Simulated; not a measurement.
The calculation's input:

```
crystal:
  lattice:
    - [3.288, 0.0, 0.0]
    - [-1.644, 2.8474915276, 0.0]
    - [0.0, 0.0, 12.9]
  atoms:
    - { symbol: Mo, position: [0.6666666667, 0.3333333333, 0.75] }
    - { symbol: Mo, position: [0.3333333333, 0.6666666667, 0.25] }
    - { symbol: Se, position: [0.6666666667, 0.3333333333, 0.375] }
    - { symbol: Se, position: [0.3333333333, 0.6666666667, 0.875] }
    - { symbol: Se, position: [0.6666666667, 0.3333333333, 0.125] }
    - { symbol: Se, position: [0.3333333333, 0.6666666667, 0.625] }
hamiltonian:
  xc: pbesol
  pseudopotentials: { kind: paw }
kpoints:
  mp_grid: { grid: [9, 9, 2] }
scf:
  occupations: { method: fermi_dirac, width: 0.05 }
output:
  forces: true
  stress: true
  eigenvalues: true
  write_density: true
  write_potential: true
  elf: true
  volumetric_format: npy
```

Launched as:

```sh
dft run input.yaml --threads 2 --pin off --max-ram 5632MiB --backend cpu --events-out ev --progress --plain --runs-dir out
```

Below, planes, directions and counts refer to the conventional cell (a = 3.29 Å, b = 3.29 Å, c = 12.90 Å, α = 90.00°, β = 90.00°, γ = 120.00°).

Space group P6₃/mmc; not relaxed (largest force 0.8 eV/Å); computed pressure about 3 GPa in this cell.

Level of theory: Kohn-Sham DFT of a periodic cell, PBEsol, built-in PAW.

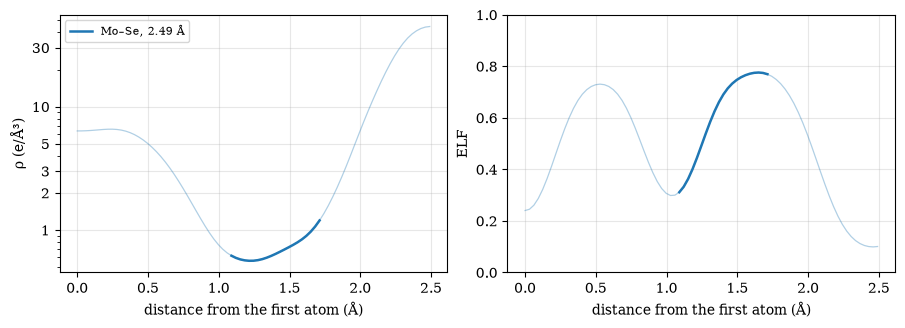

MoSe2. Valence pseudo-density and ELF along straight lines between neighbouring atoms. Thin, pale parts lie inside the atomic spheres.

In a PAW calculation such maps are meaningful between the atoms, not at the nuclei.

### What can be read from the curves?

Mo–Se (2.49 Å): the density is about 0.56 e/Å³ at the midpoint; the ELF is about 0.50 at the midpoint.
